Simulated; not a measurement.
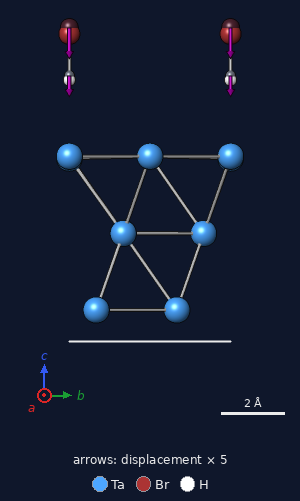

A constrained relaxation of a slab of composition Ta$_{12}$HBr (cut from the Fm-3m phase). The starting structure is drawn faded, the final one solid; purple arrows show the displacements, 5 times their true length.

Style: ball-and-stick. Shown: the cell of the calculation, outlined in the plane, without the vacuum, along the a axis.

Case: 1 HBr a cell, inverted, over a top Ta site. The slab is the (1 1 1) face of Ta with HBr on it. 4 atoms are held fixed.

These are results of an electronic-structure code, DFT PBE+D3(BJ), scalar-relativistic, plane waves, PAW, not measurements.

Input
```yaml
crystal:
  lattice:
    - [5.9136804077, 0.0, 0.0]
    - [-2.9568402038, 5.1213974629, 0.0]
    - [0.0, 0.0, 24.3574998336]
  atoms:
    - { symbol: Ta, position: [0.3333333333, 0.1666666667, 0.3284409342] }
    - { symbol: Ta, position: [0.3333333333, 0.6666666667, 0.3284409342] }
    - { symbol: Ta, position: [0.8333333333, 0.1666666667, 0.3284409342] }
    - { symbol: Ta, position: [0.8333333333, 0.6666666667, 0.3284409342] }
    - { symbol: Ta, position: [0.6666666667, 0.3333333333, 0.4285112358] }
    - { symbol: Ta, position: [0.6666666667, 0.8333333333, 0.4285112358] }
    - { symbol: Ta, position: [0.1666666667, 0.3333333333, 0.4285112358] }
    - { symbol: Ta, position: [0.1666666667, 0.8333333333, 0.4285112358] }
    - { symbol: Ta, position: [0.0, 0.5, 0.5285735496] }
    - { symbol: Ta, position: [0.0, 0.0, 0.5285735496] }
    - { symbol: Ta, position: [0.5, 0.5, 0.5285735496] }
    - { symbol: Ta, position: [0.5, 0.0, 0.5285735496] }
    - { symbol: Br, position: [0.5, 0.0, 0.6968584733] }
    - { symbol: H, position: [0.5, 0.0, 0.6340851997] }
basis:
  ecutwfc: 420
kpoints:
  mp_grid: { grid: [4, 4, 1] }
hamiltonian:
  xc: pbe
  dispersion: d3bj
scf:
  occupations: { method: gaussian, width: 0.1 }
output:
  forces: true
  eigenvalues: true
  write_density: true
  write_potential: true
  elf: true
  volumetric_format: npy
relax:
  adjacent_minimum: "off"
  f_tol: 0.04
  max_steps: 100
  constraints: [{ sites: [0, 1, 2, 3] }]
efield:
  axis: 3
  dipole_correction: true
  ramp_width: 0.04
```

Run as
```bash
dft run input.yaml --threads 4 --pin off --max-ram 10240MiB --backend cpu --events-out ev --progress --plain --runs-dir out
```

Question: What happened in the run?

Answer: After 2 accepted moves (3 points after the start) the energy has fallen by 50.7 meV per cell of the calculation. The largest force component goes from 1.2 to 0.036 eV/Å. 1 step only repeated the SCF at the same geometry. The largest move is that of Br13, 0.20 Å along the normal (−c). By element the largest moves are Br 0.20 Å, H 0.14 Å, Ta 0.05 Å. The lattice vectors keep their values. Some distances before and after: Br13–H14 1.529 → 1.465 Å, Ta5–Ta12 2.976 → 2.942 Å, Ta5–Ta11 2.976 → 2.986 Å, Ta5–Ta6 2.957 → 2.947 Å. Cost: 24 s on 4 threads of Intel(R) Xeon(R) Platinum 8488C (Sapphire Rapids) (shared host), peak memory 1.5 GiB.

Limits of the set-up: the periodic images lie only 5.9 Å apart, so the values are limited by the cell's size.
